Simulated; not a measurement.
**Nudged elastic band of Si30C (part 2 of 2)**

Continued. System: Si30C (defect cell, 31 atoms in the cell). Method: DFT PBE, scalar-relativistic, plane waves, PAW, no spin polarisation; cutoff 420 eV, 2×2×2 k-mesh, Gaussian smearing of 0.02 eV. The structure derives from a Materials Project entry. It belongs to a series of runs on one base structure; here: climbing-image band for the jump of C by 3.40 A.

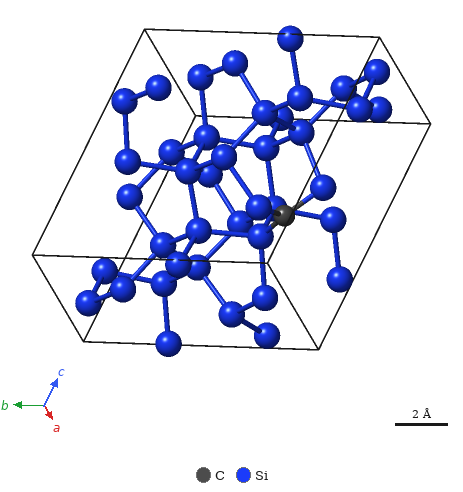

**Figure 1.** The input geometry (ball-and-stick view of the cell of the calculation, seen at an oblique angle). An atom can appear more than once, as a periodic image.

```
SCF converged after 6 iterations
Free energy (F): -19316.324697 eV
Harris-Foulkes:  -19316.324697 eV  (|F-HF|=3.64e-11)
Internal energy: -19316.324697 eV  (E = F + TS)
E sigma→0 (E₀):  -19316.324697 eV
Fermi energy:    5.523732 eV
--- Per-component energies (eV) ---
  E_band       = 83.164893
  E_kinetic    = 1240.584950
  E_local      = -947.765384  (includes V_loc(G=0)·N_el)
  E_nonlocal   = 794.093147
  E_hartree    = 250.584264
  E_xc         = -1681.160536
  E_vxc        = -1431.915481  (∫ρ·V_xc dr)
  E_paw        = -15474.470175  (= ΣΔE_a)
  E_vpaw       = -73.001049  (= ΣTr[D̂ρ^β])
  E_aug_tail   = 0.000193  (compensation charges beyond the density's cutoff)
  E_ewald      = -3498.191158
  E_smearing   = -0.000000  (= −TS)
  E_closure    = 0.000000  (closes the sum)
  Σ components = -19316.324697   (vs F -19316.324697, Δ=0.00e0)
--- Forces (eV/Å), atoms counted from 1 ---
  atom   1  C      0.00018352    -0.00001508    -0.00046551
  atom   2  Si     0.00038511     0.00143948    -0.00078475
  atom   3  Si    -0.00073933     0.00002421    -0.00173959
  atom   4  Si     0.00058213    -0.00156042     0.00053408
  atom   5  Si    -0.00181560    -0.00095641     0.00094766
  atom   6  Si    -0.00387467    -0.00091907     0.00413144
  atom   7  Si     0.00094295     0.00078142    -0.00026031
  atom   8  Si    -0.00213519     0.00448301    -0.00210198
  atom   9  Si    -0.00266703    -0.00169607    -0.00157776
  atom  10  Si     0.00083705     0.00099640     0.00108136
  atom  11  Si     0.00072246    -0.00056556    -0.00006691
  atom  12  Si    -0.00215805     0.00126366    -0.00029135
  atom  13  Si    -0.00036523    -0.00027321    -0.00126214
  atom  14  Si     0.00161092    -0.00024218     0.00258025
  atom  15  Si     0.00010245    -0.00363408     0.00061317
  atom  16  Si     0.00320610     0.00169097     0.00135751
  atom  17  Si    -0.00003474     0.00375058    -0.00021685
  atom  18  Si    -0.00319402    -0.00165889    -0.00149925
  atom  19  Si    -0.00162459     0.00024573    -0.00259289
  atom  20  Si     0.00040852     0.00025953     0.00127715
  atom  21  Si     0.00217007    -0.00135640     0.00031074
  atom  22  Si    -0.00066573     0.00063045     0.00003848
  atom  23  Si     0.00259864     0.00175157     0.00156347
  atom  24  Si    -0.00084861    -0.00101330    -0.00111216
  atom  25  Si    -0.00098124    -0.00077795     0.00026645
  atom  26  Si     0.00218868    -0.00435134     0.00229667
  atom  27  Si     0.00358038     0.00068467    -0.00399796
  atom  28  Si     0.00185207     0.00096394    -0.00097169
  atom  29  Si    -0.00060532     0.00151150    -0.00055038
  atom  30  Si     0.00076341    -0.00001218     0.00174980
  atom  31  Si    -0.00042507    -0.00144508     0.00074326
  max |Σ_I F_I| component: 7.79e-8 eV/Å
--- Band table (eV) ---
  k-point 0: bands = ["-5.3997", "-5.2839", "-5.1692", "-5.1387", "-4.0907", "-3.8882", "-3.8655", "-3.7418", "-3.6518", "-3.6399", "-3.2628", "-3.1285", "-2.7002", "-2.5876", "-2.5733", "-2.2784", "-1.7866", "-1.5454", "-1.4180", "-1.2095", "-0.6771", "-0.6074", "-0.5811", "-0.3262", "-0.1828", "-0.1311", "-0.0268", "0.6491", "1.2684", "1.3683", "1.9655", "2.0143", "2.0656", "2.1982", "2.2297", "2.3962", "2.4055", "2.4871", "2.5409", "2.6028", "2.6943", "2.9894", "3.0103", "3.0495", "3.2309", "3.2723", "3.4145", "3.5217", "3.5398", "3.7458", "3.7753", "3.8599", "3.9251", "3.9777", "4.3060", "4.3357", "4.4989", "4.5580", "4.5997", "4.8115", "4.9090", "5.0464", "5.6050", "5.6970", "6.4222", "6.5527", "6.6280", "6.7669", "6.8842", "7.1609", "7.4671", "7.5638", "7.6842", "7.8095", "7.9239", "8.0390", "8.0754", "8.2937", "8.3832", "8.3965", "8.4494", "8.5188", "8.5523", "8.6785", "8.9404", "9.0673", "9.1000", "9.2515", "9.3133", "9.3541", "9.5162", "9.6146", "9.6992"]
  k-point 1: bands = ["-5.8562", "-4.8131", "-4.6779", "-4.6722", "-4.5399", "-4.4406", "-3.9927", "-3.8157", "-3.7085", "-3.4452", "-3.2539", "-3.2305", "-3.0649", "-2.6988", "-2.5313", "-2.4067", "-1.6939", "-1.3730", "-1.1802", "-0.7309", "-0.6143", "-0.5958", "-0.4811", "-0.3031", "0.0051", "0.0308", "0.4897", "1.0308", "1.2266", "1.2360", "1.6730", "1.6813", "1.8140", "1.8665", "1.9673", "1.9798", "2.0238", "2.3226", "2.4535", "2.5130", "2.6670", "2.7428", "2.7650", "2.9271", "2.9939", "3.1101", "3.2923", "3.6598", "3.8191", "3.8860", "3.9498", "4.0461", "4.0778", "4.1398", "4.1573", "4.4045", "4.4305", "4.4942", "4.5382", "4.8873", "5.0611", "5.4434", "5.9350", "6.2966", "6.3839", "6.6655", "6.8352", "7.1517", "7.3438", "7.4651", "7.5611", "7.6883", "7.8405", "7.9118", "8.0454", "8.1729", "8.2236", "8.2270", "8.3055", "8.3588", "8.4121", "8.4473", "8.5218", "8.8216", "8.9171", "8.9310", "8.9901", "9.1577", "9.2153", "9.3066", "9.4156", "9.5080", "9.5743"]
  k-point 2: bands = ["-5.7446", "-5.0275", "-4.9723", "-4.7413", "-4.4132", "-4.0397", "-4.0282", "-3.7603", "-3.7270", "-3.5418", "-3.4790", "-3.0613", "-3.0218", "-2.5065", "-2.2884", "-2.1002", "-1.6616", "-1.4257", "-1.3153", "-1.1884", "-1.1022", "-0.7820", "-0.4386", "-0.3676", "-0.0256", "0.0192", "0.4586", "0.9801", "1.2451", "1.3549", "1.3816", "1.4618", "1.7607", "2.0530", "2.1392", "2.1867", "2.3491", "2.4231", "2.7593", "2.8701", "2.9220", "3.0203", "3.1807", "3.2475", "3.2537", "3.4228", "3.5754", "3.6154", "3.6839", "3.7281", "3.7330", "3.7715", "3.8949", "3.9390", "4.0190", "4.0975", "4.1458", "4.3199", "4.5097", "4.5544", "4.8275", "5.1328", "5.6066", "5.8293", "6.8596", "6.9962", "7.0426", "7.2897", "7.3195", "7.4187", "7.4793", "7.5638", "7.6646", "7.7269", "7.9445", "8.0717", "8.1318", "8.2929", "8.3694", "8.4738", "8.5696", "8.5876", "8.6881", "8.7095", "8.8231", "8.9042", "9.0118", "9.0813", "9.1101", "9.2251", "9.3148", "9.4073", "9.5260"]
  k-point 3: bands = ["-5.7446", "-5.0251", "-4.9521", "-4.7609", "-4.4406", "-4.0362", "-4.0275", "-3.7778", "-3.6658", "-3.5823", "-3.4944", "-3.0534", "-2.8649", "-2.6102", "-2.3412", "-2.1222", "-1.6042", "-1.4121", "-1.2776", "-1.2173", "-1.0983", "-0.9109", "-0.3999", "-0.2311", "-0.1340", "0.0192", "0.3610", "1.1163", "1.2366", "1.3633", "1.3984", "1.5971", "1.7308", "2.0152", "2.1235", "2.1645", "2.3755", "2.4245", "2.7302", "2.8470", "2.9536", "3.0484", "3.1777", "3.2698", "3.3029", "3.4047", "3.5039", "3.5910", "3.6221", "3.6722", "3.7252", "3.7572", "3.8888", "3.9637", "4.0340", "4.1300", "4.1504", "4.2440", "4.4891", "4.4966", "4.8128", "5.0378", "5.7994", "6.1372", "6.7233", "6.9255", "7.1076", "7.1893", "7.3162", "7.4118", "7.4781", "7.6384", "7.6653", "7.7270", "7.9632", "8.1332", "8.1948", "8.2187", "8.3805", "8.4638", "8.5067", "8.5473", "8.6131", "8.6880", "8.8401", "8.8808", "8.9929", "9.0762", "9.1606", "9.2769", "9.3167", "9.4335", "9.4762"]
this run last wrote the band of iteration 7 to [file]; this run last wrote the band within `neb.f_tol` of iteration 5 to [file]
--- NEB band (7 images, 7 band iterations, 216 SCF iterations) ---
  forward barrier  = 3.677978 eV
  backward barrier = 3.677978 eV
  lagrangian_above_aufbau_ev (what the smearing adds, to first order; not taken off the barriers): saddle image -0.000000 eV, end points -0.000001 and -0.000001 eV
  climbing image's point = of an order that was not read
  energies are F+E_penalty+E_count in eV, relative to image 0
  image     s (Å)  Δ vs image 0  max|band force component| (eV/Å)
      0    0.0000      0.000000                                 —
      1    0.6580      0.429589                          2.294e-2
      2    1.3158      2.076262                          2.454e-2
  *   3    1.9735      3.677978                          4.483e-3
      4    2.6312      2.076247                          2.471e-2
      5    3.2890      0.429571                          2.301e-2
      6    3.9470     -0.000000                                 —
  climbing-image geometry (image 3):
  cell:  # Å, volume = 654.0801 Å³
    - [-5.7769209609, 3.3353068718, 6.3650226989]
    - [5.7769209609, -3.3353068718, 6.3650226989]
    - [3.8512806405, 6.6706137437, -6.3650226989]
  atoms:
    - { symbol: C, position: [0.1874966323868452, -0.06251059392811646, 0.12501058670710513] }
    - { symbol: Si, position: [0.7390899389711806, 0.5764353329932214, 0.2493127915990223] }
    - { symbol: Si, position: [0.11567428453814363, 0.4311402123728341, 0.4891713087105318] }
    - { symbol: Si, position: [0.6120020380877358, 0.9493648019720267, 0.49784148403733275] }
    - { symbol: Si, position: [0.4885106412730373, 0.3285358337635674, 0.7487536115596598] }
    - { symbol: Si, position: [1.0079021558276486, 0.8240405118752139, 0.7833201207059656] }
    - { symbol: Si, position: [0.8736069049638632, 0.1994909523863344, 0.00416408765210835] }
    - { symbol: Si, position: [0.33254808960034593, 0.7291892590991313, 1.015295161262137] }
    - { symbol: Si, position: [0.32189957679451825, 0.47705808665310945, 0.2486806897325992] }
    - { symbol: Si, position: [0.8285725851813491, 0.9914057269405021, 0.2464565444143687] }
    - { symbol: Si, position: [0.1995079507341488, 0.8677864305674794, 0.4978926808953228] }
    - { symbol: Si, position: [0.6847698375305038, 0.3565911231651082, 0.49138647287711057] }
    - { symbol: Si, position: [0.5697878922307984, 0.7393057261032352, 0.7510137427508407] }
    - { symbol: Si, position: [0.07558737463815823, 0.24184890597458397, 0.7524388470334329] }
    - { symbol: Si, position: [0.9764737503812979, 0.6489965644207404, 1.0082993631792758] }
    - { symbol: Si, position: [0.4459854766096847, 0.11454359778812118, 0.0033725293048635363] }
    - { symbol: Si, position: [0.3985389933954441, 0.22602747246988286, 0.2417154568524975] }
    - { symbol: Si, position: [0.9290133089974859, 0.7604591940405054, 0.24663165226631892] }
    - { symbol: Si, position: [0.2994111781511211, 0.6331521451153481, 0.4975633546253252] }
    - { symbol: Si, position: [0.8052120967833283, 0.13569545748038037, 0.4989875926802376] }
    - { symbol: Si, position: [0.690238969337398, 0.5184169204917999, 0.758624350369382] }
    - { symbol: Si, position: [0.17549085347070031, 0.007214363796381185, 0.7521098784904348] }
    - { symbol: Si, position: [0.05309969846047358, 0.39795257583125954, 0.001321882332110308] }
    - { symbol: Si, position: [0.546426141765415, 0.8835955541197822, 1.0035439559972397] }
    - { symbol: Si, position: [0.5013943595020378, 0.6755105129455323, 0.24583436403611209] }
    - { symbol: Si, position: [0.042451809666324676, 0.1457940496655739, 0.23469105251634148] }
    - { symbol: Si, position: [0.3670878424026226, 0.050951784829996107, 0.4666667198893531] }
    - { symbol: Si, position: [0.8864917829883328, 0.5464596446483048, 0.5012407283680871] }
    - { symbol: Si, position: [0.7629946597140381, 0.9256361629369538, 0.752155980349866] }
    - { symbol: Si, position: [0.2593239657019358, 0.44384808863761466, 0.7608176930694943] }
    - { symbol: Si, position: [0.6359092099640797, 0.2985636007935912, 0.0006853155855207904] }
```

## The last band as extended XYZ (Å, eV, eV/Å)
```
31
Lattice="-5.7769 3.3353 6.3650 5.7769 -3.3353 6.3650 3.8513 6.6706 -6.3650" Properties=species:S:1:pos:R:3:forces:R:3 image=0 energy=-19320.00267
C     0.4209    2.4798    0.5546    0.0046  -0.0044   0.0093
Si   -0.0171    2.1827    6.8152   -0.0030   0.0011   0.0052
Si    3.8335    2.2071    0.4050    0.0027   0.0047   0.0003
Si    3.8990    2.1193    6.7782    0.0044   0.0050  -0.0022
Si    1.9182    5.6199    0.4087   -0.0022  -0.0015   0.0060
Si    1.8782    5.4850    6.6867    0.0024  -0.0086   0.0017
Si   -3.8957    2.3219    6.7728    0.0012  -0.0026  -0.0002
Si    5.7545    5.5570    0.3575   -0.0115   0.0072   0.0010
Si    1.8925    1.1280    3.5148    0.0020  -0.0081  -0.0042
Si    1.8691    1.1361   10.0503    0.0016   0.0002   0.0043
Si    5.7965    1.0526    3.6820   -0.0039  -0.0031   0.0040
Si   -0.0192    4.3982    3.4996   -0.0001   0.0020  -0.0022
Si    3.8611    4.4282    3.5669   -0.0009   0.0011  -0.0023
Si    3.8253    4.4653   -2.8155    0.0011   0.0039  -0.0026
Si    1.8631    7.7341    3.8104   -0.0008  -0.0014  -0.0013
Si   -1.8530    1.1627    3.4294   -0.0024  -0.0004  -0.0024
Si    0.0992    2.2789    2.4037    0.0002   0.0000   0.0008
Si   -0.0820    2.1733    9.2270    0.0085   0.0042  -0.0029
Si    3.8877    2.1889    2.8106    0.0030   0.0027  -0.0009
Si   -1.9771    5.5532    2.8013   -0.0001  -0.0028   0.0001
Si    1.9173    5.5879    2.8121    0.0001  -0.0002  -0.0032
Si    1.8848    5.5571   -3.6376   -0.0044  -0.0007  -0.0068
Si    1.9508   -1.1399    2.8093   -0.0013  -0.0006   0.0011
Si    5.7750    5.5906    2.7538   -0.0009   0.0016  -0.0074
Si    1.9239    1.1003    5.9136    0.0027  -0.0073   0.0037
Si    1.7006    1.3279   -0.2344   -0.0072   0.0003  -0.0036
Si    0.0887    4.1499   -0.2355   -0.0037   0.0012  -0.0014
Si   -0.0412    4.4015    5.8966    0.0012   0.0042   0.0031
Si    3.8773    4.4082    5.9592   -0.0086   0.0033  -0.0006
Si    3.8386    4.4451   -0.4196    0.0080  -0.0029   0.0016
Si   -1.9525    1.1818    5.8641    0.0073   0.0021   0.0021
31
Lattice="-5.7769 3.3353 6.3650 5.7769 -3.3353 6.3650 3.8513 6.6706 -6.3650" Properties=species:S:1:pos:R:3:forces:R:3 image=3 energy=-19316.32470
C    -0.9628    1.6677   -0.0002    0.0002   0.0000  -0.0005
Si    0.0205    2.2056    6.7865    0.0004   0.0014  -0.0008
Si    3.7064    2.2109    0.3669   -0.0007   0.0000  -0.0017
Si    3.8662    2.1957    6.7694    0.0006  -0.0016   0.0005
Si    1.9595    5.5282    0.4347   -0.0018  -0.0010   0.0009
Si    1.9546    5.8385    6.6745   -0.0039  -0.0009   0.0041
Si   -3.8783    2.2762    6.8038    0.0009   0.0008  -0.0003
Si    6.2016    5.4497    0.2956   -0.0021   0.0045  -0.0021
Si    1.8541    1.1414    3.5025   -0.0027  -0.0017  -0.0016
Si    1.8898    1.1009   10.0155    0.0008   0.0010   0.0011
Si    5.7781    1.0923    3.6243    0.0007  -0.0006  -0.0001
Si   -0.0034    4.3724    3.5006   -0.0022   0.0013  -0.0003
Si    3.8717    4.4443    3.5522   -0.0004  -0.0003  -0.0013
Si    3.8583    4.4647   -2.7688    0.0016  -0.0002   0.0026
Si    1.9914    7.8182    3.9283    0.0001  -0.0036   0.0006
Si   -1.9017    1.1280    3.5463    0.0032   0.0017   0.0014
Si   -0.0657    2.1878    2.4369    0.0000   0.0038  -0.0002
Si   -0.0239    2.2074    9.1837   -0.0032  -0.0017  -0.0015
Si    3.8443    2.2059    2.7688   -0.0016   0.0002  -0.0026
Si   -1.9460    5.5616    2.8128    0.0004   0.0003   0.0013
Si    1.9291    5.6336    2.8645    0.0022  -0.0014   0.0003
Si    1.9245    5.5783   -3.6243   -0.0007   0.0006   0.0000
Si    1.9973   -1.1414    2.8625    0.0026   0.0018   0.0016
Si    5.8127    5.5697    2.7145   -0.0008  -0.0010  -0.0011
Si    1.9526    1.0591    5.9263   -0.0010  -0.0008   0.0003
Si    1.5009    1.2209   -0.2956    0.0022  -0.0044   0.0023
Si   -0.0290    4.1674   -0.3095    0.0036   0.0007  -0.0040
Si   -0.0339    4.4777    5.9304    0.0019   0.0010  -0.0010
Si    3.8363    4.4749    5.9607   -0.0006   0.0015  -0.0006
Si    3.9961    4.4597   -0.3669    0.0008   0.0000   0.0018
Si   -1.9462    1.1297    5.9436   -0.0004  -0.0014   0.0007
31
Lattice="-5.7769 3.3353 6.3650 5.7769 -3.3353 6.3650 3.8513 6.6706 -6.3650" Properties=species:S:1:pos:R:3:forces:R:3 image=6 energy=-19320.00267
C    -2.3466    0.8555   -0.5546   -0.0046   0.0044  -0.0093
Si    0.0268    2.1535    6.8659   -0.0073  -0.0021  -0.0021
Si    3.8639    2.2255    0.4196   -0.0080   0.0029  -0.0016
Si    3.8252    2.2624    6.7709    0.0086  -0.0033   0.0006
Si    1.9669    5.6044    0.4684   -0.0012  -0.0042  -0.0031
Si    1.8369    5.8560    6.6005    0.0037  -0.0012   0.0014
Si   -3.8495    2.2350    6.8164   -0.0027   0.0073  -0.0037
Si    6.0020    5.3427    0.2344    0.0072  -0.0003   0.0036
Si    1.9005    1.1399    3.5558    0.0013   0.0006  -0.0012
Si    1.9276    1.0800    9.9762    0.0009  -0.0016   0.0074
Si    5.8177    1.1136    3.6376    0.0044   0.0007   0.0068
Si    0.0083    4.4180    3.5529   -0.0001   0.0002   0.0032
Si    3.9027    4.4527    3.5637    0.0001   0.0028  -0.0001
Si    3.8149    4.4817   -2.8106   -0.0030  -0.0027   0.0009
Si    1.8265    7.7270    3.9613   -0.0002   0.0000  -0.0008
Si   -1.8436    1.1620    3.5031   -0.0085  -0.0042   0.0029
Si    0.0625    2.2719    2.5546    0.0008   0.0014   0.0013
Si   -0.0726    2.1727    9.3006    0.0024   0.0004   0.0024
Si    3.8772    2.2053    2.8155   -0.0011  -0.0039   0.0026
Si   -1.9355    5.5777    2.7982    0.0009  -0.0011   0.0023
Si    1.9448    5.6077    2.8654    0.0001  -0.0020   0.0022
Si    1.9061    5.6180   -3.6820    0.0039   0.0031  -0.0040
Si    1.9588   -1.1280    2.8503   -0.0020   0.0081   0.0042
Si    5.8335    5.5345    2.6797   -0.0016  -0.0002  -0.0043
Si    1.9700    1.0134    5.9572   -0.0012   0.0026   0.0002
Si    1.9481    1.1136   -0.3575    0.0115  -0.0072  -0.0010
Si    0.0475    4.5210   -0.3217   -0.0024   0.0086  -0.0017
Si    0.0075    4.3860    5.9563    0.0022   0.0015  -0.0060
Si    3.8036    4.5513    5.9519   -0.0044  -0.0050   0.0022
Si    3.8691    4.4635   -0.4050   -0.0027  -0.0047  -0.0003
Si   -1.9085    1.1526    5.9148    0.0030  -0.0011  -0.0052
```

## Key numbers

- outcome: converged
- highest image above the start: 3.678 eV
- highest image above the end: 3.678 eV
- electrons treated: 124
- wall time: 8.9 min (CPU time 24 min)
- peak memory: 2.8 GiB

## Notes

Whether the highest image is a saddle point, and of what order, was not checked.

Hardware: 4 threads of Intel Xeon at 2.5 GHz (Skylake/Cascade Lake). The host was shared, and the program was a development build.
